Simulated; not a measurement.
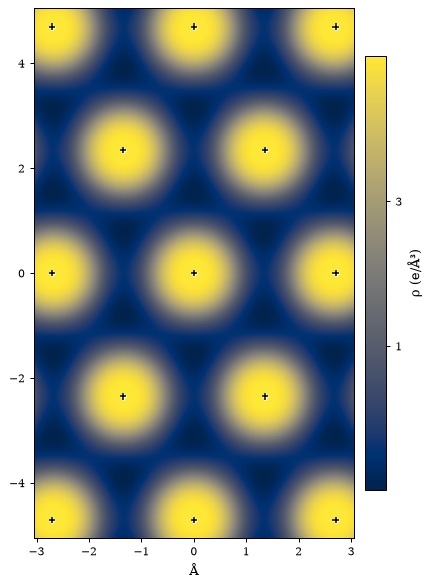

The valence pseudo-density on a plane through atoms (crosses mark nuclei in the plane).

Theory: DFT PBEsol, scalar-relativistic, plane waves, PAW.

Candidates:
A. HfSi, a = 3.85 Å, b = 7.61 Å, c = 4.64 Å, α = 90.00°, β = 90.00°, γ = 90.00°. Space group Cmmm.
B. Ir, a = 2.70 Å, b = 2.76 Å, c = 3.80 Å, α = 90.00°, β = 90.00°, γ = 90.00°. Space group Immm; a structure from a database of computed crystals, not necessarily the ambient phase; changed on purpose from its base cell (uniaxial strain along a, b, c and atoms relaxed: +2.0 %); computed pressure about −4 GPa in this cell; computed without spin polarisation.
C. BiTe, a = 4.60 Å, b = 4.60 Å, c = 10.20 Å, α = 90.00°, β = 90.00°, γ = 120.00°. Space group R-3m; a structure from a database of computed crystals, not necessarily the ambient phase; changed on purpose from its base cell (strain -0.050 along x and y, +0.025 along z, atoms carried along); computed pressure about 2 GPa in this cell; computed without spin polarisation.

### Which candidate gave the map?

Candidate B: Ir on the (011̄) plane of the conventional cell, which holds Ir. Ir–Ir (2.70 Å): ρ is about 0.46 e/Å³ halfway.

Wall time of the runs: PBEsol single point (2 atoms), 14 s on one thread; PBEsol cell relaxation (2 runs, 2 to 8 atoms), 2 to 4 min each on 1 to 2 threads. They ran on Arm Neoverse V1 or Arm Neoverse V2. The times give a sense of scale, and aren't a controlled comparison. The hosts were shared with other jobs. The program was a development build.
